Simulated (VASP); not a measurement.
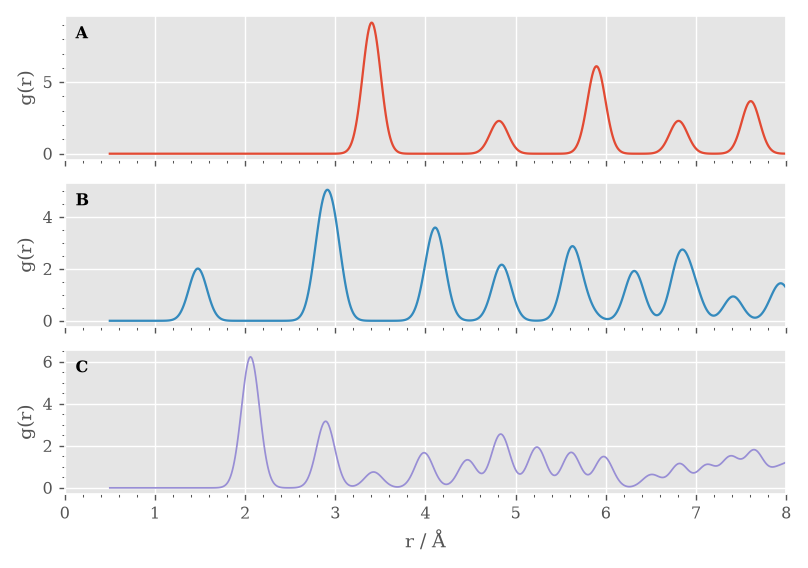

Element-resolved g(r), computed from the atomic positions of MgO2, each distance broadened by a Gaussian of σ = 0.10 Å. Structure used: the end point of a relaxation with VASP Kohn-Sham DFT of a periodic cell, PBEsol with D3, VASP PAW PBE potentials, recommended in VASP.

```
Mg O
1.0
     4.81614    0.00000    0.00000
     0.00000    4.81614    0.00000
     0.00000    0.00000    4.81614
Mg O
4 8
Direct
  0.00000 0.00000 0.00000
  0.50000 0.00000 0.50000
  0.50000 0.50000 0.00000
  0.00000 0.50000 0.50000
  0.58913 0.91087 0.08913
  0.91087 0.08913 0.58913
  0.08913 0.58913 0.91087
  0.41087 0.41087 0.41087
  0.58913 0.58913 0.58913
  0.91087 0.41087 0.08913
  0.08913 0.91087 0.41087
  0.41087 0.08913 0.91087
```

Question: Which pair of elements belongs to which panel?

Answer: panel A is Mg–Mg (first distance 3.41 Å); panel B is O–O (first distance 1.49 Å); panel C is Mg–O (first distance 2.07 Å).

Question: Tabulate the first and second shells, merging distances less than 0.12 Å apart and averaging over sites.

Answer:
```
 pair  first shell (Å)  neighbours in it  second shell (Å)  neighbours in the second
Mg–Mg             3.41      12 Mg per Mg              4.82                         6
  O–O             1.49         1 O per O              2.86                         6
 Mg–O             2.07        6 O per Mg              2.90                         6
```

The PBEsol+D3 cell relaxation behind this (12 atoms in its input) took 3.4 min of wall time on one MPI rank of Intel Xeon 6975P-C (Granite Rapids). The command was `mpirun -np 1 vasp_std > vasp.out`. The host was shared, so the time is rough.
